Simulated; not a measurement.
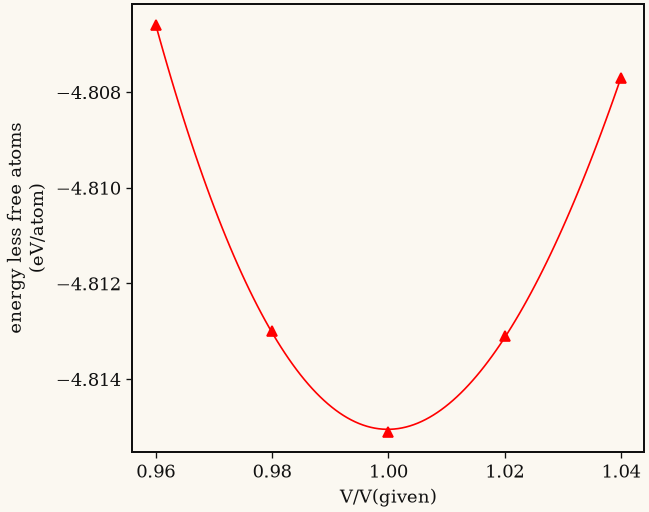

The figure shows the energy less free atoms against V/V(given).

How it was computed, with an electronic-structure code: periodic Kohn-Sham DFT of a crystal at fixed atoms, scaled to the stated factor times the given cell; pressure positive in compression, energy less spherical unpolarised free atoms. Level: PBE.

For which of these solids was it computed?
A. BAs, Fm-3m (No. 225), 12.3 Å³/atom
B. InP, Fm-3m (No. 225), 21.3 Å³/atom
C. Sb, Pm-3m (No. 221), 31.6 Å³/atom

A, BAs: energy less free atoms from −4.8151 eV/atom to −4.8066 eV/atom, V0 12.27 Å³/atom, B0 129 GPa. The others give: InP, energy less free atoms from −3.9514 eV/atom to −3.9319 eV/atom, V0 21.27 Å³/atom, B0 73.3 GPa; Sb, energy less free atoms from −4.0921 eV/atom to −4.0368 eV/atom.

For Sb, limits of the calculation: no spin-orbit coupling on heavy atoms.

Cost: 15 timed runs behind this took 3 to 12 s of wall time each (median 8.5 s), on one thread of Intel Xeon 6975P-C (Granite Rapids), where recorded. Some hosts were shared with other jobs. The program was a development build.
